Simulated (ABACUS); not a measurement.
# Electronic-structure run, with input and output: Ir (part 2 of 2)

Continued. System: Ir (1 atom in the cell). Method: Kohn-Sham DFT of a periodic cell, r2SCAN, SG15 ONCV 1.2 PBE, no spin polarisation (ABACUS 3.10.1); cutoff 1360.57 eV, 9×9×9 k-mesh, fermi-dirac of 0.05 eV. The structure derives from an entry of the Crystallography Open Database.

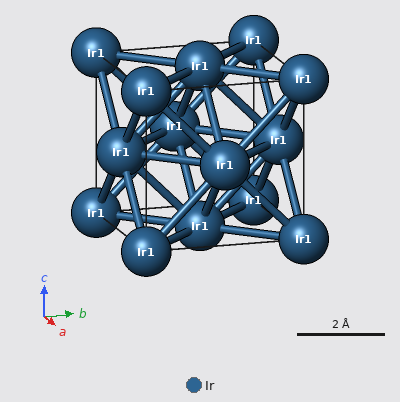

The input geometry (ball-and-stick view of the cell 4 times as large as that of the calculation, set on its symmetry axes, seen slightly off an axis; atoms are numbered from 1 in the order of the input).

**What the program printed, continued**
```
----------------------------------------------------------
     Energy           Rydberg                 eV
----------------------------------------------------------
 E_KohnSham     -212.4620592214      -2890.6946142245
 E_Harris       -212.4651284321      -2890.7363729779
 E_Fermi        1.8930242571         25.7559163487
----------------------------------------------------------

 LCAO ALGORITHM --------------- ION=   1  ELEC=   7--------------------------------

 Density error is 7.86634005362e-06
----------------------------------------------------------
     Energy           Rydberg                 eV
----------------------------------------------------------
 E_KohnSham     -212.4620592405      -2890.6946144837
 E_Harris       -212.4624470849      -2890.6998913778
 E_Fermi        1.8929508999         25.7549182724
----------------------------------------------------------

 LCAO ALGORITHM --------------- ION=   1  ELEC=   8--------------------------------

 Density error is 8.77259309672e-07
----------------------------------------------------------
     Energy           Rydberg                 eV
----------------------------------------------------------
 E_KohnSham     -212.4620592406      -2890.6946144858
 E_Harris       -212.4620996303      -2890.6951640161
 E_Fermi        1.8929417901         25.7547943280
----------------------------------------------------------

 LCAO ALGORITHM --------------- ION=   1  ELEC=   9--------------------------------

 Density error is 1.46708115901e-07
----------------------------------------------------------
     Energy           Rydberg                 eV
----------------------------------------------------------
 E_KohnSham     -212.4620592408      -2890.6946144884
 E_Harris       -212.4620523844      -2890.6945212022
 E_Fermi        1.8929404452         25.7547760300
----------------------------------------------------------

 LCAO ALGORITHM --------------- ION=   1  ELEC=  10--------------------------------

 Density error is 4.76549311254e-10
----------------------------------------------------------
     Energy           Rydberg                 eV
----------------------------------------------------------
 E_KohnSham     -212.4620592409      -2890.6946144891
 E_KS(sigma->0) -212.4619252255      -2890.6927911161
 E_Harris       -212.4620592589      -2890.6946147341
 E_band         -7.3731412619        -100.3167333211
 E_one_elec     -38.2981294117       -521.0727827407
 E_Hartree      29.9594298796        407.6189551947
 E_xc           -21.1065152396       -287.1688721824
 E_Ewald        -183.0165764384      -2490.0682680147
 E_entropy(-TS) -0.0002680308        -0.0036467460
 E_descf        0.0000000000         0.0000000000
 E_exx          0.0000000000         0.0000000000
 E_Fermi        1.8929406400         25.7547786792
----------------------------------------------------------

 charge density convergence is achieved
 final etot is -2890.6946145 eV
 EFERMI = 25.754778679 eV

 STATE ENERGY(eV) AND OCCUPATIONS    NSPIN == 1
 1/35 kpoint (Cartesian) = 0.0000 0.0000 0.0000 (405 pws)
       1       -69.9373     0.00274348
       2       -25.2183     0.00274348
       3       -25.2183     0.00274348
       4       -25.2183     0.00274348
       5        14.0449     0.00274348
       6        21.8174     0.00274348
       7        21.8174     0.00274348
       8        21.8174     0.00274348
       9        24.5823     0.00274348
      10        24.5823     0.00274348
      11        40.0169        0.00000
      12        45.9369        0.00000
      13        45.9369        0.00000
      14        45.9369        0.00000
      15        54.3772        0.00000
      16        64.9961        0.00000
      17        64.9961        0.00000
      18        64.9961        0.00000
      19        68.3953        0.00000

 2/35 kpoint (Cartesian) = -0.11111 0.11111 0.11111 (398 pws)
       1       -69.9287      0.0219479
       2       -25.3230      0.0219479
       3       -25.2326      0.0219479
       4       -25.2326      0.0219479
       5        14.6161      0.0219479
       6        21.5215      0.0219479
       7        22.0418      0.0219479
       8        22.0418      0.0219479
       9        24.4520      0.0219479
      10        24.4520      0.0219479
      11        40.9901        0.00000
      12        43.9984        0.00000
      13        46.9722        0.00000
      14        46.9722        0.00000
      15        56.1267        0.00000
      16        59.5121        0.00000
      17        60.6402        0.00000
      18        60.6402        0.00000
      19        69.0354        0.00000

 3/35 kpoint (Cartesian) = -0.22222 0.22222 0.22222 (400 pws)
       1       -69.9068      0.0219479
       2       -25.5833      0.0219479
       3       -25.2685      0.0219479
       4       -25.2685      0.0219479
       5        16.0286      0.0219479
       6        21.1640      0.0219479
       7        22.2922      0.0219479
       8        22.2922      0.0219479
       9        24.5915      0.0219479
      10        24.5915      0.0219479
      11        40.8737        0.00000
      12        42.8353        0.00000
      13        49.7804        0.00000
      14        49.7804        0.00000
      15        52.0366        0.00000
      16        54.2988        0.00000
      17        54.2988        0.00000
      18        67.6240        0.00000
      19        69.4176        0.00000

 4/35 kpoint (Cartesian) = -0.33333 0.33333 0.33333 (401 pws)
       1       -69.8819      0.0219479
       2       -25.8712      0.0219479
       3       -25.3091      0.0219479
       4       -25.3091      0.0219479
       5        17.1146      0.0219479
       6        22.0111      0.0219479
       7        22.0111      0.0219479
       8        22.1424      0.0219479
       9        25.6294      0.0202944
      10        25.6294      0.0202944
      11        37.6192        0.00000
      12        41.6416        0.00000
      13        49.0197        0.00000
      14        49.0197        0.00000
      15        54.0752        0.00000
      16        54.2987        0.00000
      17        54.2987        0.00000
      18        68.7443        0.00000
      19        68.7443        0.00000

 5/35 kpoint (Cartesian) = -0.44444 0.44444 0.44444 (403 pws)
       1       -69.8656      0.0219479
       2       -26.0549      0.0219479
       3       -25.3355      0.0219479
       4       -25.3355      0.0219479
       5        17.2711      0.0219479
       6        21.7089      0.0219479
       7        21.7089      0.0219479
       8        24.4617      0.0219479
       9        26.6726    2.34099e-10
      10        26.6726    2.34099e-10
      11        34.1644    1.97872e-75
      12        40.0511        0.00000
      13        46.2236        0.00000
      14        46.2236        0.00000
      15        58.3238        0.00000
      16        58.9059        0.00000
      17        58.9059        0.00000
      18        65.6309        0.00000
      19        65.6309        0.00000

 6/35 kpoint (Cartesian) = 0.0000 0.0000 0.22222 (396 pws)
       1       -69.9259      0.0164609
       2       -25.3200      0.0164609
       3       -25.2561      0.0164609
       4       -25.2561      0.0164609
       5        14.8099      0.0164609
       6        21.2416      0.0164609
       7        22.2423      0.0164609
       8        22.2423      0.0164609
       9        23.9425      0.0164609
      10        24.8046      0.0164609
      11        41.3627        0.00000
      12        44.8646        0.00000
      13        46.3046        0.00000
      14        46.3046        0.00000
      15        58.3516        0.00000
      16        58.4612        0.00000
      17        58.4612        0.00000
      18        60.6584        0.00000
      19        68.0434        0.00000

[... levels at 29 further k points ...]

 correction force for each atom along direction 1 is 1.24538e-13
 correction force for each atom along direction 2 is 1.36717e-14
 correction force for each atom along direction 3 is 3.24019e-13
------------------------------------------------------------------------------------------
 TOTAL-FORCE (eV/Angstrom)
------------------------------------------------------------------------------------------
                       Ir1         0.0000000000         0.0000000000         0.0000000000
------------------------------------------------------------------------------------------

----------------------------------------------------------------
 TOTAL-STRESS (KBAR)
----------------------------------------------------------------
        42.6628178601         0.0000000000         0.0000000000
        -0.0000000000        42.6628178601        -0.0000000000
        -0.0000000000        -0.0000000000        42.6628178601
----------------------------------------------------------------
 TOTAL-PRESSURE: 42.662818 KBAR

 --------------------------------------------
 !FINAL_ETOT_IS -2890.6946144891330732 eV
 --------------------------------------------
```

**Standard output**
```
ABACUS v3.10.1

               Atomic-orbital Based Ab-initio Computation at UStc

 dft_functional readin is: MGGA_X_R2SCAN+MGGA_C_R2SCAN
 dft_functional in pseudopot file is: PBE
 Please make sure this is what you need

%%%%%%%%%%%%%%%%%%%%%%%%%%%%%%%%%%%%%%%%%%%%%%%%%%%%%%%%%%%%%%%%%%%%%%%%%%%%%%%%%%%%%%%%%%%%%%%%%%%%%%%%%
 Warning: the number of valence electrons in pseudopotential > 9 for Ir: [Xe] 4f14 5d7 6s2
 Pseudopotentials with additional electrons can yield (more) accurate outcomes, but may be less efficient.
 If you're confident that your chosen pseudopotential is appropriate, you can safely ignore this warning.
%%%%%%%%%%%%%%%%%%%%%%%%%%%%%%%%%%%%%%%%%%%%%%%%%%%%%%%%%%%%%%%%%%%%%%%%%%%%%%%%%%%%%%%%%%%%%%%%%%%%%%%%%

 UNIFORM GRID DIM        : 36 * 36 * 36
 UNIFORM GRID DIM(BIG)   : 12 * 12 * 12
func,idMGGA_X_R2SCAN 497
func,idMGGA_C_R2SCAN 498
 ---------------------------------------------------------
 Self-consistent calculations for electrons
 ---------------------------------------------------------
 SPIN    KPOINTS         PROCESSORS  THREADS     NBASE
 1       35              4           4           26
 ---------------------------------------------------------
 Use Systematically Improvable Atomic bases
 ---------------------------------------------------------
 ELEMENT ORBITALS        NBASE       NATOM       XC
 Ir      3s2p2d1f-7au    26          1
 ---------------------------------------------------------
 Initial plane wave basis and FFT box
 ---------------------------------------------------------
 -------------------------------------------
 SELF-CONSISTENT :
 -------------------------------------------
 START CHARGE      : atomic
 ITER       ETOT/eV          EDIFF/eV         DRHO         DKIN
 GE1     -2.89048255e+03   0.00000000e+00   2.9905e-02   3.9481e-01
 GE2     -2.89067803e+03  -1.95479176e-01   5.7901e-03   1.1020e-01
 GE3     -2.89069414e+03  -1.61125414e-02   2.1867e-03   1.6087e-02
 GE4     -2.89069460e+03  -4.60913659e-04   2.0858e-04   1.7546e-03
 GE5     -2.89069461e+03  -9.99813409e-06   2.0959e-04   8.7441e-04
 GE6     -2.89069461e+03  -1.30635052e-06   6.0847e-05   1.8308e-04
 GE7     -2.89069461e+03  -2.59235612e-07   7.8663e-06   2.1016e-05
 GE8     -2.89069461e+03  -2.05993596e-09   8.7726e-07   1.7426e-06
 GE9     -2.89069461e+03  -2.57114965e-09   1.4671e-07   2.9133e-07
 GE10    -2.89069461e+03  -7.62953566e-10   4.7655e-10   8.0761e-09
----------------------------------------------------------------
 TOTAL-STRESS (KBAR)
----------------------------------------------------------------
        42.6628178601         0.0000000000         0.0000000000
        -0.0000000000        42.6628178601        -0.0000000000
        -0.0000000000        -0.0000000000        42.6628178601
----------------------------------------------------------------
 TOTAL-PRESSURE: 42.662818 KBAR
```

**File mulliken.txt**
```
 0
CALCULATE THE MULLIkEN ANALYSIS FOR EACH ATOM
 Total charge:	17
Decomposed Mulliken populations
0                             Zeta of Ir              Spin 1
s                                      0              1.9777
s                                      1              0.9000
s                                      2             -0.0361
SUM OVER M+Zeta                                       2.8417

pz                                     0              1.9964
px                                     0              2.0011
py                                     0              1.9966
SUM OVER M                                            5.9941
pz                                     1              0.2774
px                                     1              0.1824
py                                     1              0.2092
SUM OVER M                                            0.6690
SUM OVER M+Zeta                                       6.6631

dz^2                                   0              1.6267
dxz                                    0              1.3796
dyz                                    0              1.1476
dx^2-y^2                               0              1.4548
dxy                                    0              1.6307
SUM OVER M                                            7.2394
dz^2                                   1              0.0072
dxz                                    1             -0.0010
dyz                                    1              0.0167
dx^2-y^2                               1              0.0267
dxy                                    1              0.0146
SUM OVER M                                            0.0643
SUM OVER M+Zeta                                       7.3037

fz^3                                   0              0.0366
fxz^2                                  0              0.0277
fyz^2                                  0              0.0216
fzx^2-zy^2                             0              0.0169
fxyz                                   0              0.0286
fx^3-3*xy^2                            0              0.0353
f3yx^2-y^3                             0              0.0248
SUM OVER M                                            0.1915
SUM OVER M+Zeta                                       0.1915

SUM OVER M+Zeta+L                                    17.0000

Total Charge on atom:                 Ir             17.0000
```

The run was set up as follows.

**Input file**
```
INPUT_PARAMETERS
suffix              Ir
calculation         scf
basis_type          lcao
pseudo_dir          ./
orbital_dir         ./
latname             fcc
symmetry            1
dft_functional      MGGA_X_R2SCAN+MGGA_C_R2SCAN
ecutwfc             100
pseudo_rcut         10
nspin               1
nbands              19
ks_solver           genelpa
smearing_method     fd
smearing_sigma      0.00367493
scf_thr             1e-07
scf_nmax            100
mixing_type         broyden
mixing_beta         0.7
cal_force           1
cal_stress          1
mixing_tau          1
out_mul             1
out_chg             1
```

**File STRU**
```
ATOMIC_SPECIES
Ir 192.2170 Ir_ONCV_PBE-1.2.upf

NUMERICAL_ORBITAL
Ir_confined-atom_7au_3s2p2d1f.orb

LATTICE_CONSTANT
7.2399187287

ATOMIC_POSITIONS
Direct

Ir
0.0
1
0.0000000000 0.0000000000 0.0000000000 1 1 1
```

**File KPT**
```
K_POINTS
0
Gamma
9 9 9 0 0 0
```

Command:
```bash
OMP_NUM_THREADS=1 mpirun -np 4 abacus > log
```

**Key numbers**

```json
{"quantity": "outcome", "value": "converged"}
{"quantity": "space group (tolerance 0.01 Å)", "value": "Fm-3m (225)"}
{"quantity": "electrons treated", "value": "17"}
{"quantity": "free energy", "value": "−2890.6946 eV"}
{"quantity": "Fermi energy of the self-consistent step", "value": "25.755 eV"}
{"quantity": "gap on the k-point mesh", "value": "none (metallic)"}
{"quantity": "pressure", "value": "4.27 GPa"}
{"quantity": "largest force (length of the vector)", "value": "under 0.001 eV/Å"}
{"quantity": "hardware", "value": "4 threads of Intel Xeon (Sapphire Rapids), 16 GiB of memory available, shared host"}
```

Points of doubt noted for this run: home made orbitals. Spin–orbit coupling is left out, which matters for Ir.
